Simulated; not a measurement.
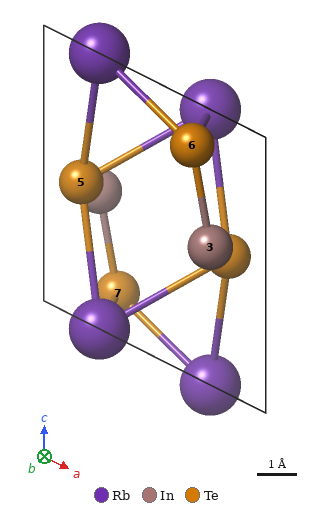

This is the input geometry for a relaxation of solid RbInTe₂ (set up in I4/mcm). A ball-and-stick model of the cell of the calculation, seen along the b axis.

Level of theory: DFT PBE, scalar-relativistic, plane waves, PAW; settings changed.

The input:
```yaml
crystal:
  lattice:
    - [-4.4915971004, 4.4915971004, 3.722995691]
    - [4.4915971004, -4.4915971004, 3.722995691]
    - [4.4915971004, 4.4915971004, -3.722995691]
  atoms:
    - { symbol: Rb, position: [0.25, 0.25, 0.0] }
    - { symbol: Rb, position: [0.75, 0.75, 0.0] }
    - { symbol: In, position: [0.75, 0.25, 0.5] }
    - { symbol: In, position: [0.25, 0.75, 0.5] }
    - { symbol: Te, position: [0.16842457, 0.33157543, 0.5] }
    - { symbol: Te, position: [0.66842457, 0.16842457, 0.83684914] }
    - { symbol: Te, position: [0.33157543, 0.83157543, 0.16315086] }
    - { symbol: Te, position: [0.83157543, 0.66842457, 0.5] }
basis:
  ecutwfc: "800 eV"
kpoints:
  mp_grid: { grid: [6, 6, 6] }
hamiltonian:
  xc: pbe
scf:
  occupations: { method: gaussian, width: 0.02 }
output:
  forces: true
  eigenvalues: true
  stress: true
relax:
  adjacent_minimum: "off"
  f_tol: 0.005
  max_steps: 80
  cell: { stress_tol: 0.05 }
```

Command:
```bash
dft run input.yaml --threads 4 --pin off --max-ram 9216MiB --backend cpu --events-out ev --progress --plain --runs-dir out
```

Q: What does the optimiser find from here?

A: Over 3 accepted moves (4 points after the start) the energy falls by 2.6 meV per atom. Largest force component: 0.12 eV/Å at the start, 0.0017 eV/Å at the end. The pressure goes from 0.81 to 0.00 GPa. The SCF was repeated once at an unchanged geometry on a basis and grid sized afresh for the cell, which shifted the energy by less than 0.05 meV per atom at most. No atom moves by more than 0.005 Å relative to the cell. The drawn cell changes as follows: a = b = c 7.363 → 7.431 Å (+0.9 %), γ 119.3° → 119.1°; the volume changes by +2.9 %. Near-neighbour distances that change, for instance: Rb1–Te5 3.824 → 3.860 Å, In3–Te5 2.836 → 2.862 Å. The space group stays I4/mcm (No. 140). Cost: 92 s on 4 threads of AMD EPYC 9R14 (Zen 4) (shared host), peak memory 2.2 GiB.

The end point in the same view:

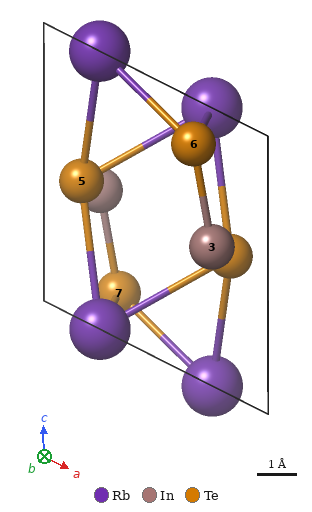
